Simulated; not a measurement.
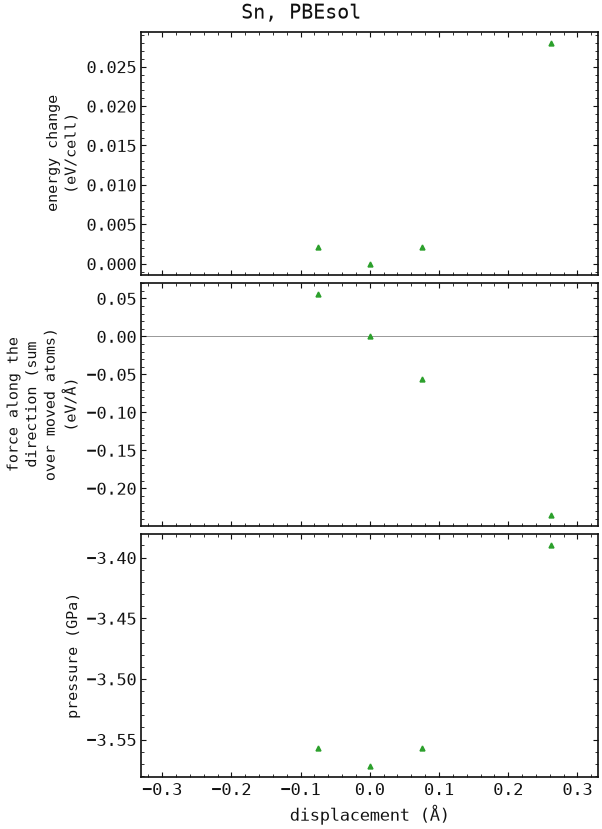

The figure shows the energy change, force along the direction (sum over moved atoms) and pressure against displacement for Sn, space group Immm (No. 71).

Structure:
```yaml
crystal:
  lattice:
    - [-3.45308, 3.55109, -4.67668]
    - [-3.45308, -3.55109, 4.67668]
    - [3.45308, 3.55109, 4.67668]
  atoms:
    - { symbol: Sn, position: [0.50000, 0.50000, 0.00000] }
    - { symbol: Sn, position: [0.50000, 0.00000, 0.00000] }
    - { symbol: Sn, position: [0.00000, 0.50000, 0.00000] }
    - { symbol: Sn, position: [0.00000, 0.00000, 0.00000] }
    - { symbol: Sn, position: [0.50000, 0.50000, 0.50000] }
    - { symbol: Sn, position: [0.50000, 0.00000, 0.50000] }
    - { symbol: Sn, position: [0.00000, 0.50000, 0.50000] }
    - { symbol: Sn, position: [0.00000, 0.00000, 0.50000] }
```

How it was computed, with an electronic-structure code: one atom of a crystal moved along a line, all else fixed, by plane-wave density functional theory with PAW datasets, free energies less that of the undisturbed cell, pressure positive in compression; scalar-relativistic. Level: PBEsol, no spin polarisation.

- wave cutoff: 420 eV
- k mesh: 10×10×10
- occupations: Gaussian
- smearing width: 0.15 eV
- k shift: (0, 0, 0) (mesh steps)
- start: as given
- moved atom: 1
- direction: (0.7071, 0.7071, 0) (Cartesian unit vector)

The points at displacement −0.225, −0.075, 0.15 and 0.3 follow from computed ones by symmetry.

The points at displacement −0.3000 Å, −0.2250 Å, −0.1500 Å, 0.1500 Å, 0.2250 Å and 0.3000 Å are left out of the plot. What values does the calculation give there?

```csv
displacement (Å),energy change (eV/cell),force along the direction (sum over moved atoms) (eV/Å),pressure (GPa)
-0.3000,0.0377,0.2842,-3.333
-0.2250,0.0200,0.1916,-3.439
-0.1500,0.0085,0.1174,-3.513
0.1500,0.0085,-0.1174,-3.513
0.2250,0.0200,-0.1916,-3.439
0.3000,0.0377,-0.2842,-3.333
```

Note: reference crystal is not relaxed.

Cost: 6 of the runs behind this (PBEsol single point; inputs of 8 atoms) took 76 s to 4.7 min of wall time each (median 3.1 min), on 2 threads of Arm Neoverse V2. Launch command: `dft run input.yaml --threads 2 --pin off --max-ram 5120MiB --backend cpu --events-out ev --progress --plain --runs-dir out`. The hosts were shared, so the times are rough. The program was a development build.
